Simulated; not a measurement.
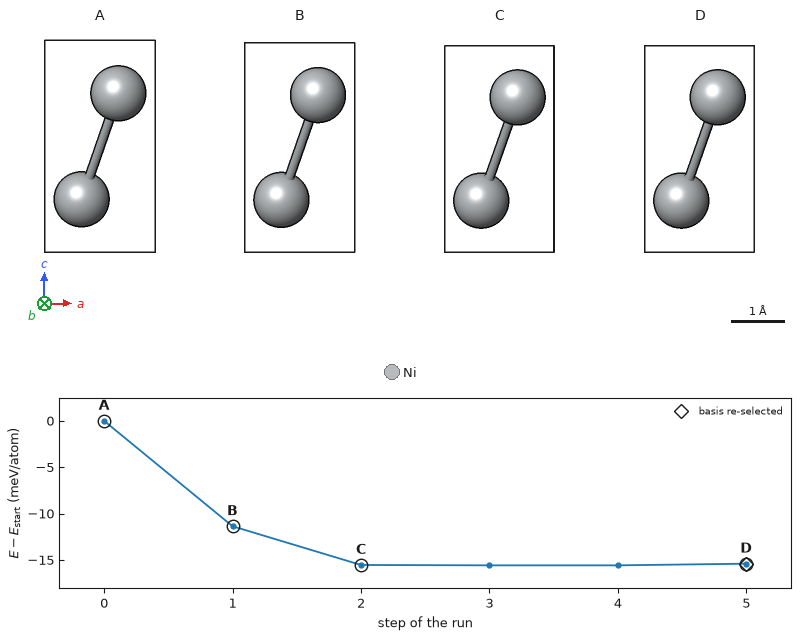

Frames of a relaxation of a crystal of Ni (set up in P6_3/mmc), marked on the history of the run. A ball-and-stick model of the cell of the calculation, seen along the b axis.

The run lets cell and atoms move.

Theory: Kohn-Sham DFT of a periodic cell, PBEsol with D3(BJ), built-in PAW.

The input:
```yaml
crystal:
  lattice:
    - [2.4480228978, 0.0, 0.0]
    - [-1.2240114489, 2.1200500186, 0.0]
    - [0.0, 0.0, 4.07280757]
  atoms:
    - { symbol: Ni, position: [0.6666666667, 0.3333333333, 0.75], spin: 1.0 }
    - { symbol: Ni, position: [0.3333333333, 0.6666666667, 0.25], spin: 1.0 }
hamiltonian:
  xc: pbesol
  pseudopotentials: { kind: paw }
  dispersion: d3bj
magnetization:
  spin_polarized: true
kpoints:
  mp_grid: { grid: [12, 12, 7] }
scf:
  occupations: { method: fermi_dirac, width: 0.05 }
output:
  forces: true
  stress: true
  eigenvalues: true
relax:
  f_tol: 0.01
  max_steps: 40
  cell: { stress_tol: 0.05 }
```

Command:
```bash
dft run input.yaml --threads 2 --pin off --max-ram 5632MiB --backend cpu --events-out ev --progress --plain --runs-dir out
```

Q: What happens along the run?

A: Over 4 accepted moves (5 points after the start) the energy falls by 15.4 meV per atom. All forces vanish by symmetry, so only the cell relaxes. Pressure: −9.54 GPa at the start and 0.02 GPa at the end. At 1 point the geometry stayed and the basis and grid were re-selected for the new cell (energy shift of 0.2 meV per atom at most each time). The atoms keep their places relative to the cell (all moves are under 0.005 Å). Cell: a = b 2.448 → 2.426 Å (−0.9 %), c 4.073 → 3.972 Å (−2.5 %). Volume −4.2 %. Among the contacts that change: Ni–Ni 2.479 → 2.430 Å, Ni–Ni 2.448 → 2.426 Å. The space group stays P6_3/mmc (No. 194). Energy changes below include the shifts from bases selected anew. From step 0 to 1: volume −2.1 %, energy −11.4 meV per atom. From step 1 to 2: volume −2.4 %, energy −4.2 meV per atom. From step 2 to 5: volume +0.3 %, energy +0.1 meV per atom.

```
step  E − E(0), meV/atom  pressure, GPa  volume, Å³/atom                      note
   0                0.00          -9.54           10.569                          
   1              -11.36          -5.03           10.342                          
   2              -15.53           0.63           10.094                          
   3              -15.57           0.00           10.120                          
   4              -15.57           0.00           10.120                          
   5              -15.39           0.02           10.120  same geometry, new basis
```

Limits of the set-up: only the magnetic order of this start and cell was tried (total moment 1.3 μB per cell).

Timing: the PBEsol+D3(BJ) cell relaxation behind this (2 atoms in its input) took 18 s (wall time) on 2 threads of Arm Neoverse V1, with a peak memory of 0.31 GiB. The host was shared, so the time is rough. The program was a development build.
